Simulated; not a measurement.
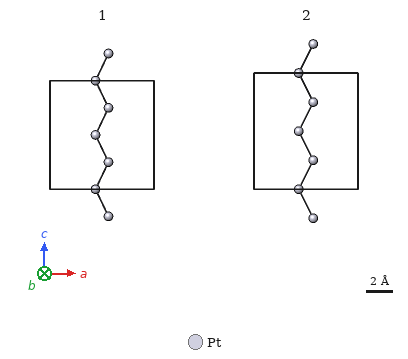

Two geometries of a wire of composition Pt, drawn at one scale. One is the start of a relaxation, the other its converged end. A ball-and-stick model of the 2 repeat of the cell, with the vacuum cut short, seen along the b axis.

Theory: DFT PBE, scalar-relativistic, plane waves, PAW. Settings: plane-wave cutoff 420 eV; k-point mesh 1 × 1 × 14; occupations gaussian; smearing width 0.05 eV; collinear spin; cell relaxed at fixed a, b, alpha, beta, gamma; force threshold 0.01 eV/Å; at most 45 steps.

Which geometry has the lower energy?

Structure 1 is the relaxed one. Case: zigzag chain of atoms. The largest moves relative to the structure's centre, 0.061 Å, are those of Pt atoms. Along the periodic axis the drawn cell goes c 9.096 → 8.499 Å (−6.6 %). Near-neighbour distances that change, for instance: Pt–Pt 2.542 → 2.355 Å. Bond angles that change, for instance: Pt–Pt–Pt 126.9° → 128.9°. After 5 accepted moves (6 points after the start) the energy has fallen by 0.417 eV per cell of the calculation. Largest force component: 1.5 eV/Å at the start, 0.0066 eV/Å at the end. At 1 point the geometry stayed and the basis and grid were re-selected for the new cell (energy shift of 2.1 meV per cell of the calculation at most each time). The program noted that the starting moments weren't kept. Cost: 3.6 min on 2 threads of Intel(R) Xeon(R) Processor @ 2.50GHz (Skylake/Cascade Lake) (shared host), peak memory 0.68 GiB.

Limits of the set-up: the k-point mesh may be coarse for a cell with partly filled bands.
